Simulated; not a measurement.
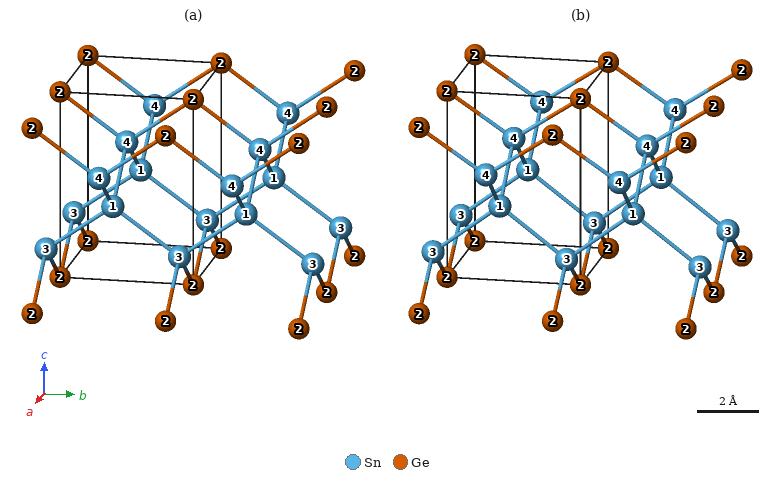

The structure of solid Sn3Ge (set up in P-4m2) before (left) and after (right) a relaxation, at one scale.

A ball-and-stick model of the cell of the calculation, repeated 2 × 2 × 1 with one cell outlined, seen slightly off an axis.

Case: 1 of 4 Sn sites taken by Ge, cell and atoms relaxed.

Theory: DFT r2SCAN, scalar-relativistic, plane waves, PAW.

The input:
```yaml
crystal:
  lattice:
    - [3.1708926745, 3.1708926745, 0.0]
    - [-3.1708926745, 3.1708926745, 0.0]
    - [0.0, 0.0, 6.341785349]
  atoms:
    - { symbol: Sn, position: [0.5, 0.5, 0.5] }
    - { symbol: Ge, position: [0.0, 0.0, 0.0] }
    - { symbol: Sn, position: [0.5, 0.0, 0.25] }
    - { symbol: Sn, position: [0.0, 0.5, 0.75] }
basis:
  ecutwfc: 500
kpoints:
  mp_grid: { grid: [10, 10, 8] }
hamiltonian:
  xc: r2scan
scf:
  occupations: { method: gaussian, width: 0.1 }
output:
  forces: true
  stress: true
  eigenvalues: true
relax:
  adjacent_minimum: "off"
  f_tol: 0.015
  max_steps: 60
  cell: { stress_tol: 0.15 }
```

Run as
```bash
dft run input.yaml --threads 1 --pin off --max-ram 2560MiB --backend cpu --events-out ev --progress --plain --runs-dir out
```

Describe what moved and what it gained.

Answer. After 3 accepted moves (4 points after the start) the energy has fallen by 29.4 meV per atom. The largest force component goes from 1.2 to 0.01 eV/Å. Pressure: 0.69 GPa at the start and −0.06 GPa at the end. At 1 point the geometry stayed and the basis and grid were re-selected for the new cell (energy shift of less than 0.05 meV per atom at most each time). The largest moves relative to the cell, 0.10 Å, are those of Sn3 and Sn4. Sn4 goes along +c. Ge stays in place. Cell: a = b 4.484 → 4.488 Å (+0.1 %), c 6.342 → 6.371 Å (+0.5 %). Volume +0.6 %. Among the contacts that change: Sn1–Sn3 2.746 → 2.811 Å, Ge2–Sn3 2.746 → 2.695 Å. Bond angles that change, for instance: Sn3–Sn1–Sn3 109.5° → 105.9°, Ge2–Sn3–Ge2 109.5° → 112.8°, Sn3–Ge2–Sn3 109.5° → 112.8°. The space group stays P-4m2 (No. 115).

Timing: the r2SCAN cell relaxation behind this (4 atoms in its input) needed 16 min of wall time on one thread of AMD EPYC (Zen 3), with a peak memory of 0.91 GiB. The host was shared with other jobs. The program was a development build.
